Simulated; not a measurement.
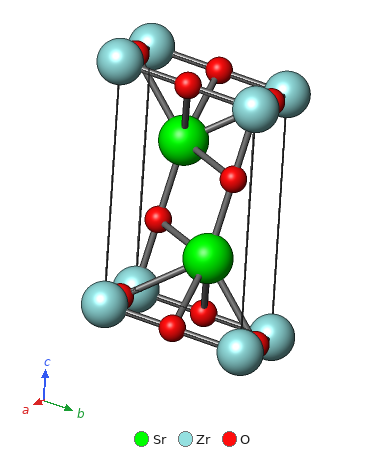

The crystal in a ball-and-stick representation, seen slightly off an axis. The cell (the run's own, in a reduced setting) is outlined; an atom on or near a face, edge or corner is repeated at each equivalent position.

```
CELL_PARAMETERS angstrom
0.00000 -4.14996 0.00000
4.14996 0.00000 0.00000
-2.07498 2.07498 6.40320
ATOMIC_POSITIONS crystal
Sr 0.35260 0.35260 0.70521
Sr 0.64740 0.64740 0.29479
Zr 0.00000 0.00000 0.00000
O 0.16540 0.16540 0.33080
O 0.83460 0.83460 0.66920
O 0.50000 0.00000 0.00000
O 0.00000 0.50000 0.00000
```

The calculation used DFT r2SCAN, scalar-relativistic, plane waves, PAW, with wavefunction cutoff 500 eV, k-points about 0.27 Å⁻¹ apart, Gaussian smearing of 0.02 eV, no spin polarisation.

Q: Give the Bader charge of each element.

A: Sr +1.60 e; Zr +2.62 e; O -1.48 to -1.44 e.

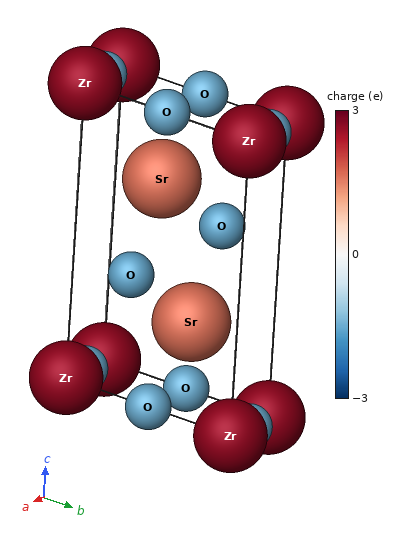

The atoms coloured by those charges.

Provenance: a structure listed in the Materials Project. Earlier steps of the study, as a rule a relaxation of our own, may have changed the cell and positions, so they can lie some per cent off the listed ones. It was run through an electronic-structure code as a DFT input.

Time and hardware: a run of the r2SCAN single point behind this (7 atoms in its input) took 3.3 min of wall time on one thread of Arm Neoverse V1, with a peak memory of 1 GiB. The command was `dft run input.yaml --threads 1 --pin off --max-ram 2560MiB --backend cpu --events-out ev --progress --plain --runs-dir out`. The host was shared with other jobs. The program was a development build.
